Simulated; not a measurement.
System: RuSi, space group P2_13, 8 atoms in the cell. The cell is scaled at fixed shape and fractional positions. Method: PBEsol, all-electron LAPW, no spin polarisation, no spin-orbit coupling, 6×6×6 k mesh, Fermi-Dirac smearing of 0.05 eV.

At −2.4 GPa the direct gaps are 0.44 eV (X), 1.34 eV (Γ), 1.76 eV (R) and 1.89 eV (M).

### How does each gap move from −15.2 GPa to 15.5 GPa?

X rises by 0.09 eV, Γ rises by 0.30 eV, R rises by 0.32 eV and M rises by 0.33 eV. Straight lines through the points have slopes of +3 at X, +10 at Γ, +10 at R and +11 at M (meV per GPa).

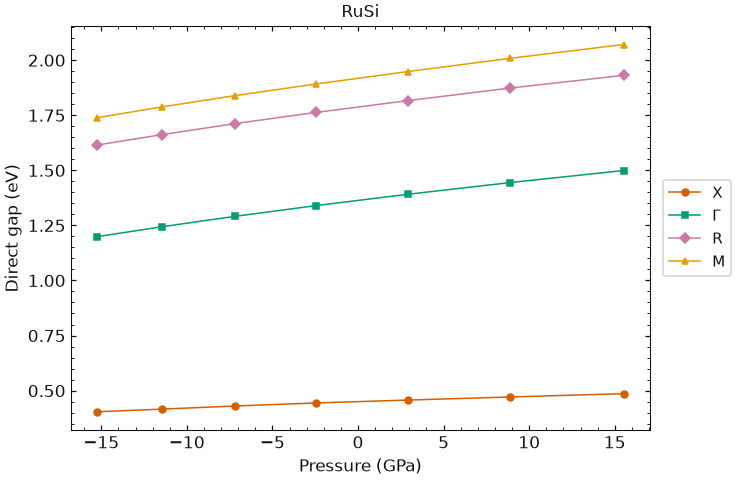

Direct gap at each named k point.

```
 pressure  X (eV)  Γ (eV)  R (eV)  M (eV)  volume (Å³/atom)
−15.2 GPa    0.40    1.20    1.61    1.74             13.83
−11.4 GPa    0.42    1.24    1.66    1.79             13.57
 −7.2 GPa    0.43    1.29    1.71    1.84             13.31
 −2.4 GPa    0.44    1.34    1.76    1.89             13.05
  2.9 GPa    0.46    1.39    1.82    1.95             12.79
  8.9 GPa    0.47    1.44    1.87    2.01             12.53
 15.5 GPa    0.49    1.50    1.93    2.07             12.27
```

The smallest gap over all k points computed is 0.25, 0.26, 0.26, 0.27, 0.27, 0.28 and 0.28 eV in turn; it lies up to 0.20 eV under the lowest value plotted. LDA, GGA and most meta-GGA functionals understate gaps. The cell comes from a database of computed structures, and whether it is the stable form of this composition wasn't checked. The lowest empty level at Γ is threefold here, not the s-like one.

Time and hardware: 7 timed runs behind this (PBEsol single point; inputs of 8 atoms) took 46 to 60 s of wall time each (median 56 s), on 4 threads of Arm Neoverse V2. Launch command: `dft run input.yaml --threads 4 --pin off --max-ram 12288MiB --backend cpu --events-out ev --progress --plain --runs-dir out`. The hosts were shared with other jobs. The program was a development build.
